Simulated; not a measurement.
Cell and atoms:

```yaml
crystal:
  lattice:
    - [4.45529, 0.00000, 0.00000]
    - [0.00000, 8.20241, 0.00000]
    - [0.00000, 0.00000, 7.58209]
  atoms:
    - { symbol: Ga, position: [0.50000, 0.00000, 0.50111] }
    - { symbol: Sb, position: [0.50000, 0.00000, 0.16559] }
    - { symbol: Ga, position: [0.50000, 0.50000, 0.00111] }
    - { symbol: Sb, position: [0.50000, 0.50000, 0.66559] }
    - { symbol: Ga, position: [0.00000, 0.00000, 0.00111] }
    - { symbol: Sb, position: [0.00000, 0.00000, 0.66559] }
    - { symbol: Ga, position: [0.00000, 0.50000, 0.50111] }
    - { symbol: Sb, position: [0.00000, 0.50000, 0.16559] }
```

Work out the structure from the coordinates.

It has the composition GaSb. Space group: Fmm2 (No. 42). Lattice: face-centred orthorhombic. Counting shared atoms by their share gives 4 Ga, 4 Sb, or 8 atoms. Ga is surrounded by three Sb in a trigonal planar arrangement at 2.54 to 2.55 Å. Sb is coordinated by three Ga in a trigonal planar arrangement at 2.54 to 2.55 Å. The bonds build GaSb layers parallel to (010).

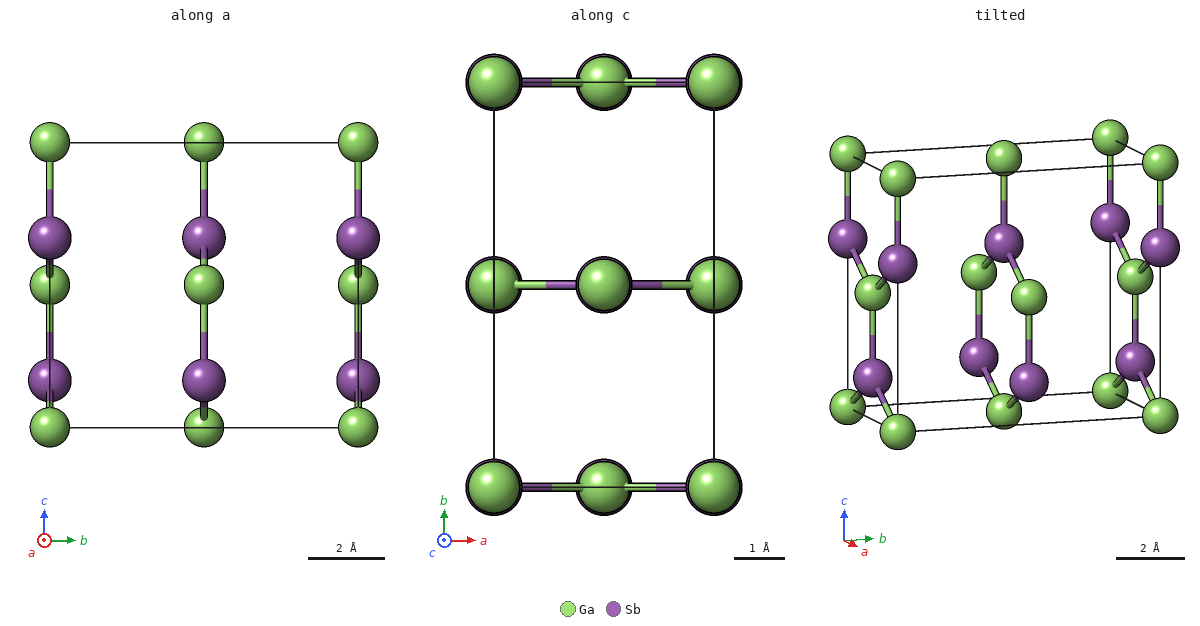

We look at a ball-and-stick model of the crystal along the a axis, along the c axis and slightly off an axis. The frame is the conventional unit cell; atoms at its boundary are shown with their periodic copies.

The structure was taken from a structure listed in the Materials Project, with elements exchanged, so it need not be a known form of the compound. The geometry comes from a coarse first relaxation with DFT r2SCAN, scalar-relativistic, plane waves, PAW.

The r2SCAN cell relaxation behind this (2 atoms in its input) needed 2.6 min on one thread (processor not recorded). The program was a development build.
